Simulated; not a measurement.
```cif
data_structure
_symmetry_space_group_name_H-M 'P 1'
_symmetry_Int_Tables_number 1
_cell_length_a 2.8179
_cell_length_b 2.8179
_cell_length_c 6.4191
_cell_angle_alpha 90.000
_cell_angle_beta 90.000
_cell_angle_gamma 120.000
_cell_volume 44.14
loop_
_atom_site_label
_atom_site_type_symbol
_atom_site_fract_x
_atom_site_fract_y
_atom_site_fract_z
_atom_site_occupancy
Pd1 Pd 0.00000 0.00000 0.00000 1
Pd2 Pd 0.66667 0.33333 0.33333 1
Pd3 Pd 0.33333 0.66667 0.66667 1
```

Space group R-3m.

These are results of DFT PBEsol, scalar-relativistic, plane waves, PAW, not measurements.

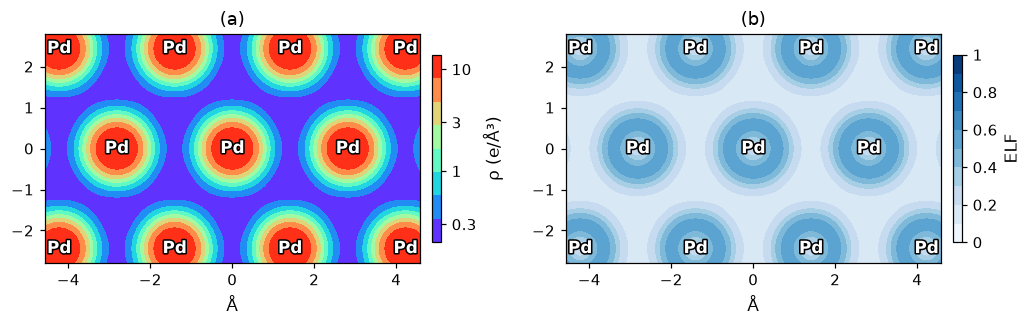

Pd. (a) valence pseudo-density; (b) ELF on the (001) plane of the conventional cell.

In a PAW calculation such maps are meaningful between the atoms, not at the nuclei.

Question: What do the fields say about this system?

Answer:
- The plane passes through Pd nuclei.
- Pd–Pd (2.82 Å): ρ is about 0.27 e/Å³ halfway; the ELF is about 0.20 at the midpoint: no shared electron pair shows on this line.
- Between the atoms the lowest density in this plane is 0.2 e/Å³.
- The features right at Pd lie inside the PAW spheres, where the map follows smoothed inner orbitals and isn't to be read closely.

A run of the PBEsol single point behind this took 19 s of wall time on one thread of Arm Neoverse V1, with a peak memory of 0.48 GiB. Command: `dft run input.yaml --threads 1 --pin off --max-ram 2560MiB --backend cpu --events-out ev --progress --plain --runs-dir out`. The host was shared, so the time is rough. The program was a development build.
